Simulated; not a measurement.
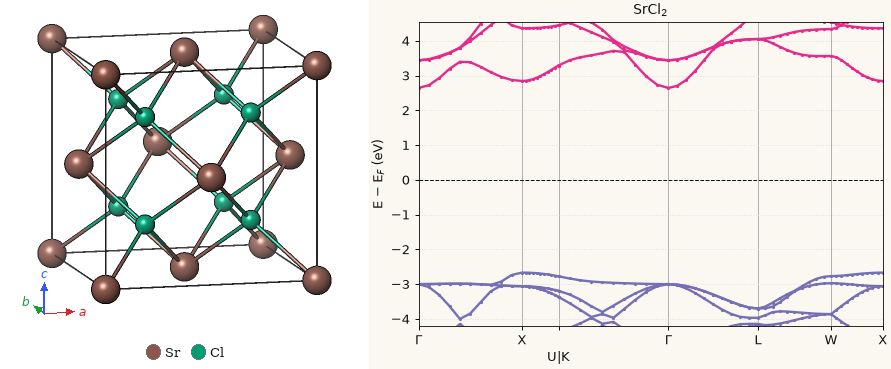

Band structure, beside the structure. Energies are counted from the Fermi level.

Structure: SrCl₂, space group Fm-3m, 3 atoms in the cell.

DFT, PBE, plane waves, PAW, no spin polarisation, 6×6×6 k mesh.

Is there a gap? Give its size, its kind and where the band edges lie.

Answer. The bands leave a gap. The gap along this path is 5.31 eV and indirect, from the valence-band top at X to the conduction-band bottom at Γ; the smallest direct gap is 5.51 eV, at X.

What are the direct gaps at W, L and X?

Answer. The direct gaps are 6.33 eV at W, 7.75 eV at L and 5.51 eV at X.

The PBE band structure behind this (3 atoms in its input) took 1.7 s (wall time) on 2 threads of Arm Neoverse V2. The host was shared, and the program was a development build.
